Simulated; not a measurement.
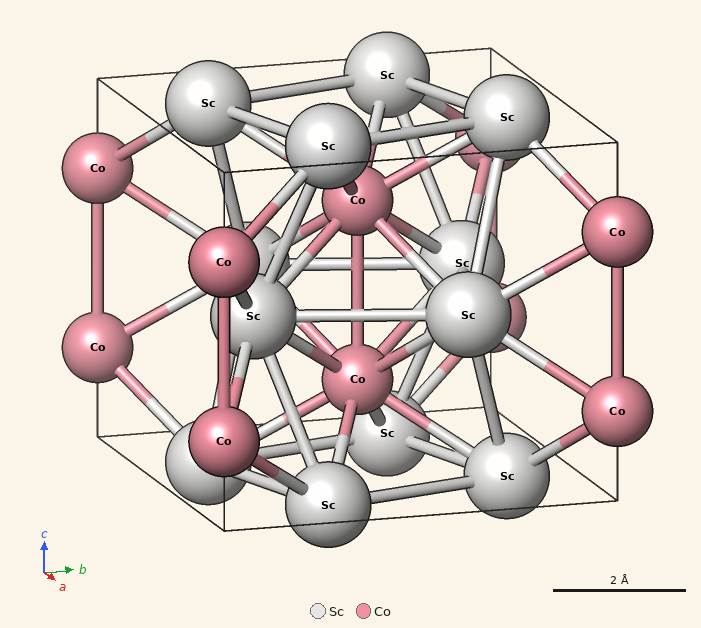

Shown here is a ball-and-stick view of the crystal, taken slightly off an axis. The wireframe shows the conventional unit cell. Cell: a = 6.30 Å, b = 6.30 Å, c = 5.63 Å, α = 90.00°, β = 90.00°, γ = 90.00°.

The initial geometry was a structure as deposited in the Crystallography Open Database. Earlier steps of the study may have refined or changed the cell and positions. The program was used for an electronic-structure calculation on it.

Explain the picture.

Answer. The material is Sc2Co. The lattice is body-centred tetragonal and the space group I4/mcm (No. 140). The cell has 12 atoms, namely 8 Sc, 4 Co. Taking every contact within bonding distance, one finds Sc 11 and Co 10.

Electronic-structure method: DFT PBE, scalar-relativistic, plane waves, PAW. Parameters: 420 eV cutoff, k-points about 0.15 Å⁻¹ apart, Gaussian smearing of 0.1 eV, no spin polarisation (a spin-restricted run, not always the ground state).

What is the electronic character?

Answer. No gap: in this calculation bands cross the Fermi level.

What are the atomic charges by Bader's partition?

Answer. Sc +1.04 e; Co -2.07 e.

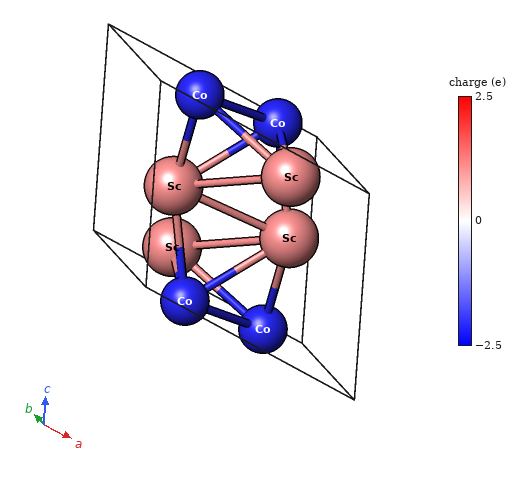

The atoms coloured by those charges. The run's cell of 6 atoms is drawn, so axes and origin can differ from the first picture.

Does the calculation find this structure at rest?

Answer. Yes. All forces vanish to within 0.01 eV/Å. The pressure is 0.0 GPa, close to zero.

Timing: the PBE single point behind this (6 atoms in its input) took 2.2 min of wall time on one thread of Intel Xeon Platinum 8375C (Ice Lake), with a peak memory of 0.93 GiB. Command: `dft run input.yaml --threads 1 --pin off --max-ram 2560MiB --backend cpu --events-out ev --progress --plain --runs-dir out`. The host was shared, so the time is rough. The program was a development build.
